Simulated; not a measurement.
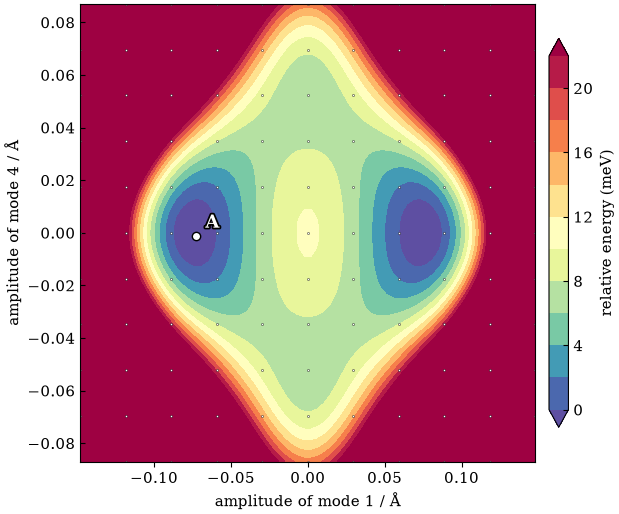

BaTiO3 (Pm-3m, No. 221; 10 atoms in the cell). The energy is mapped over two normal modes frozen in (zone-centre modes of the 10-atom cell of this scan, which folds in the wave vector (0, 1/2, 1/2) of the primitive cell). Coordinates scanned: (1) amplitude of mode 1 (166i cm⁻¹), largest displacement; (2) amplitude of mode 4 (113i cm⁻¹), largest displacement. Nothing is relaxed (the cell and all other modes fixed). Grid: 11 × 11 points; 36 points were computed and 85 follow by symmetry. Points are written as (first, second). All energies are given in meV per cell relative to the lowest grid point. Theory: DFT PBE+U, scalar-relativistic, plane waves, PAW. Settings: cutoff 520 eV, k-mesh 8×6×6 in the order of the run's cell vectors, gaussian smearing 0.05 eV, U_eff Ti 4 eV, no spin polarisation.

The picture shows filled contours, dots at the grid points, one colour for all values above the top of the scale, the point A. Between grid points the surface is interpolated.

What is the easiest way out of the well at A, and how high is the barrier?

Answer. The easiest path leads from the well at about (−0.07 Å, 0.00 Å) to a well of about the same depth at about (0.07 Å, 0.00 Å). Its highest point lies about 8.9 meV above the bottom of the first well on the interpolated surface, at about (−0.02 Å, −0.04 Å). This is the barrier on the constrained surface; relaxing the other coordinates would change it. On the way the path dips through a shallower well, about 0.61 meV deep.

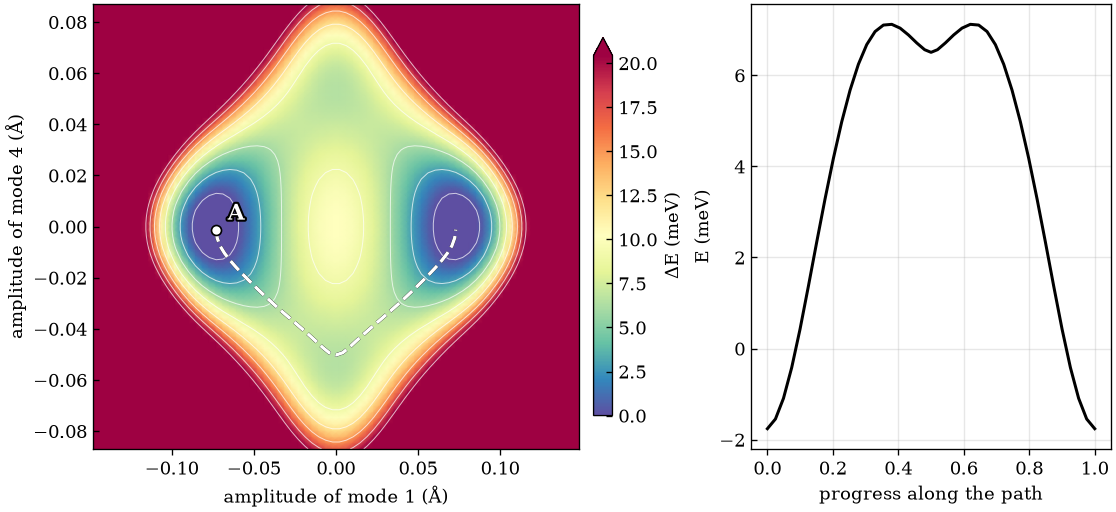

In the figure: a smooth colour map with a few white contour lines, a line along the lowest path, one colour for all values above the top of the scale, the energy along the path at the right. Between grid points the surface is interpolated.

PAW datasets: the set soft_1.

Cost: the run behind this (10 atoms in its input) took 2.9 min of wall time on 4 threads of AMD EPYC 9R45 (Zen 5). The command was `dft run input.yaml --threads 4 --pin off --max-ram 8192MiB --backend cpu --events-out ev --progress --plain --runs-dir out`. The host was shared, and the program was a development build.
